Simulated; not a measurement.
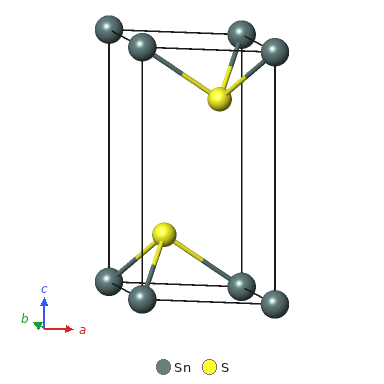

System: interstitial (added Li) in SnS₂. The picture shows the cell.

The given structure:
```
CELL_PARAMETERS angstrom
3.70310 0.00000 0.00000
-1.85160 3.20700 0.00000
0.00000 0.00000 6.82770
ATOMIC_POSITIONS crystal
Sn 0.00000 0.00000 0.00000
S 0.33333 0.66667 0.21640
S 0.66667 0.33333 0.78360
```

How it was computed, with an electronic-structure code: charge states of a point defect in a periodic supercell, each relaxed, energies over the elements' standard states with the Fermi level at the host's valence band top, point-charge and potential alignment terms added, no band filling term, levels over that top; plane waves with PAW datasets; energies extrapolated to zero smearing. Level: PBE, allowed.

```
                   setting                                           value
   host atoms in supercell                                              18
               wave cutoff                                          420 eV
                    k mesh                                           2×2×2
               occupations                                        Gaussian
            smearing width                                         0.01 eV
                   k shift                    (0.5, 0.5, 0.5) (mesh steps)
        start displacement                                             0 Å
               defect kind                                    interstitial
             added element                                              Li
              defect place  (0, 0, 0.5) (fraction of the host cell vector)
                  host gap                                         1.53 eV
static dielectric xx yy zz                            (16.68, 16.68, 3.66)
```

What does the calculation give for the formation energy of each charge state against the Fermi level?

Of the charges run, +1 is the lowest at every Fermi level in the gap, so no transition level between them lies inside it. Of the charges run, the lowest is +1 at the valence band top, +1 at mid-gap and +1 at the conduction band bottom, 1.53 eV higher. With the Fermi level at mid-gap the formation energy is −2.4 eV against the elements' standard states.

| charge | formation energy with the Fermi level at the valence band top (eV) |
| --- | --- |
| +1 | −3.12 |
| 0 | −1.42 |

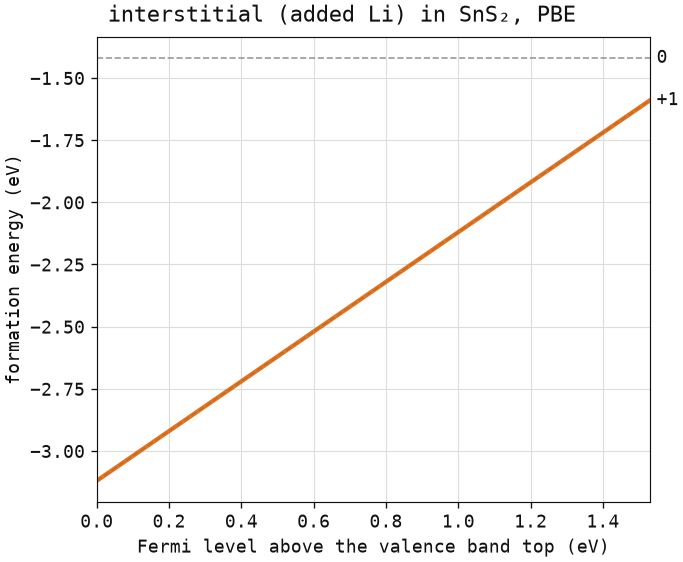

The thick line follows the lowest charge state; the axis spans the host's computed gap.

Note: bands overlap; charged cell in a neutralising background; coarse k mesh; narrow smearing for a metal; small supercell; starting moments lost; symmetry that the supercell leaves at the site kept; weakly bound, no dispersion correction.

Wall-clock times: PBE single point (18 atoms), 2.6 s; PBE relaxation (2 runs, 19 atoms), 9.5 to 53 s each. They ran on 4 threads of Intel Xeon Platinum 8581C (Emerald Rapids). Launch command: `dft run input.yaml --threads 4 --pin off --max-ram 8192MiB --backend cpu --events-out ev --progress --plain --runs-dir out`. This isn't a like-for-like benchmark. The machines were shared, so the times are rough. The program was a development build.
